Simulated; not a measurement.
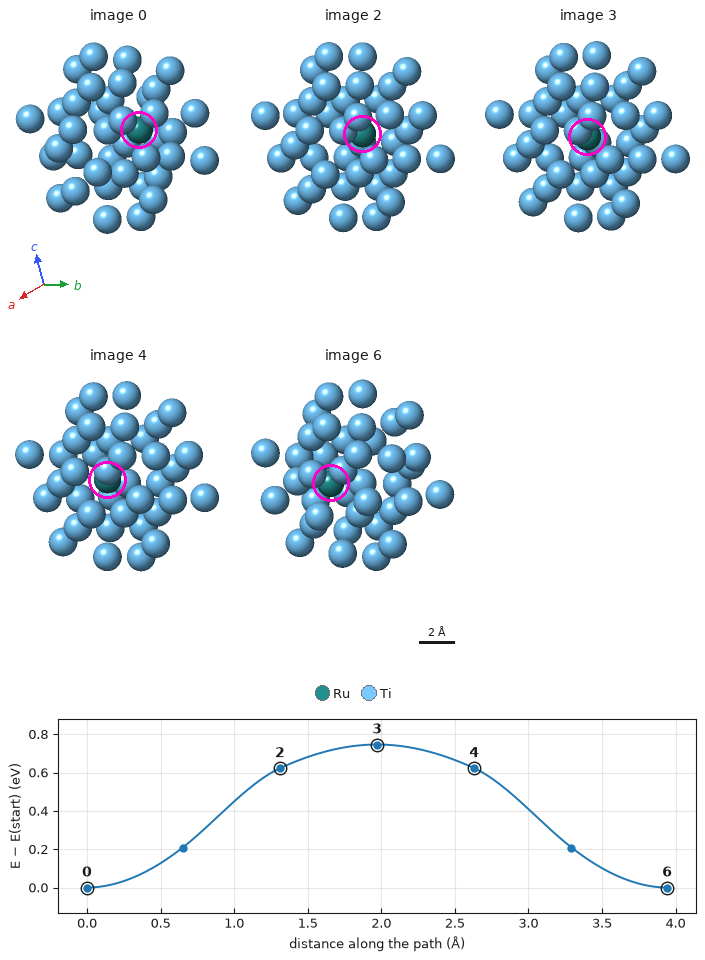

A nudged-elastic-band calculation for a defect cell of composition Ti14Ru (15 atoms in the cell). Images are numbered from 0 (start) to 6 (end). Style: spheres-only. Shown: the atoms within 5.5 Å of the middle of the path, from a free direction. The moving atom is ringed, with any periodic copies.

Level of theory: DFT PBE, scalar-relativistic, plane waves, PAW.

Input
```yaml
crystal:
  lattice:
    - [4.112035046, 4.112035046, -4.112035046]
    - [-4.112035046, -4.112035046, -4.112035046]
    - [-4.112035046, 4.112035046, 4.112035046]
  atoms:
    - { symbol: Ru, position: [0.2599719973, 0.7400280027, 0.0] }
    - { symbol: Ti, position: [0.7123064689, 0.2876935311, 0.0] }
    - { symbol: Ti, position: [0.7475925902, 0.733185885, 0.4807784752] }
    - { symbol: Ti, position: [0.0576571451, 0.7917931857, 0.2487599454] }
    - { symbol: Ti, position: [0.2520868549, 0.5000503761, 0.2500324234] }
    - { symbol: Ti, position: [0.4569667597, 0.1911028003, 0.2487599454] }
    - { symbol: Ti, position: [0.7499820473, -0.0020544315, 0.2500324234] }
    - { symbol: Ti, position: [-0.0328474249, 0.0328474249, 0.0] }
    - { symbol: Ti, position: [0.4999496239, 0.7479131451, 0.7499675766] }
    - { symbol: Ti, position: [0.8088971997, 0.5430332403, 0.7512400546] }
    - { symbol: Ti, position: [-0.015634987, 0.474003636, 0.458368649] }
    - { symbol: Ti, position: [0.266814115, 0.2524074098, 0.5192215248] }
    - { symbol: Ti, position: [0.525996364, 0.015634987, 0.541631351] }
    - { symbol: Ti, position: [0.0020544315, 0.2500179527, 0.7499675766] }
    - { symbol: Ti, position: [0.2082068143, -0.0576571451, 0.7512400546] }
basis:
  ecutwfc: 420
  xc_grid: 2
kpoints:
  mp_grid: { grid: [4, 4, 4], shift: [0.5, 0.5, 0.5] }
hamiltonian:
  xc: pbe
scf:
  occupations: { method: gaussian, width: 0.1 }
output:
  forces: true
neb:
  images: 5
  f_tol: 0.05
  max_iterations: 70
  order_check: false
  final_atoms:
    - { symbol: Ru, position: [0.4900284565, 0.5099715435, 0.0] }
    - { symbol: Ti, position: [0.7828475369, 0.2171524631, 0.0] }
    - { symbol: Ti, position: [0.7656345739, 0.7759966827, 0.5416312566] }
    - { symbol: Ti, position: [-0.0588969602, 0.7069667484, 0.2487600605] }
    - { symbol: Ti, position: [0.2500509153, 0.5020877193, 0.2500322999] }
    - { symbol: Ti, position: [0.5417933122, 0.3076570207, 0.2487600605] }
    - { symbol: Ti, position: [0.7479445806, -1.86154e-05, 0.2500322999] }
    - { symbol: Ti, position: [0.0376928155, -0.0376928155, 0.0] }
    - { symbol: Ti, position: [0.4979122807, 0.7499490847, 0.7499677001] }
    - { symbol: Ti, position: [0.6923429793, 0.4582066878, 0.7512399395] }
    - { symbol: Ti, position: [0.0024076749, 0.5168133499, 0.5192210248] }
    - { symbol: Ti, position: [0.2240033173, 0.2343654261, 0.4583687434] }
    - { symbol: Ti, position: [0.4831866501, -0.0024076749, 0.4807789752] }
    - { symbol: Ti, position: [1.86154e-05, 0.2520554194, 0.7499677001] }
    - { symbol: Ti, position: [0.2930332516, 0.0588969602, 0.7512399395] }
```

Command:
```bash
dft run input.yaml --threads 4 --pin off --max-ram 8192MiB --backend cpu --events-out ev --progress --plain --runs-dir out
```

### Read off the barrier and say what moves.

The barrier is about 0.75 eV in both directions, with image 3 at the top; the ends have the same energy. The Ru atom travels furthest, 2.68 Å from end to end, along [1 −1 0], on a straight line. At the highest image its nearest neighbour (Ti) is 2.56 Å away, against 2.64 Å at the start, and the surrounding atoms stand up to 0.11 Å off the mean of their end positions. The band converged in 6 iterations. The largest component of the band force went from 0.38 to 0.031 eV/Å. The climbing image converged on the top of the path. Its curvatures weren't checked.

Limits of the set-up: the periodic images lie only 7.1 Å apart, so the values are limited by the cell's size.

The run took 28 min on 4 threads of Arm Neoverse V1 (shared host), peak memory 4.1 GiB.
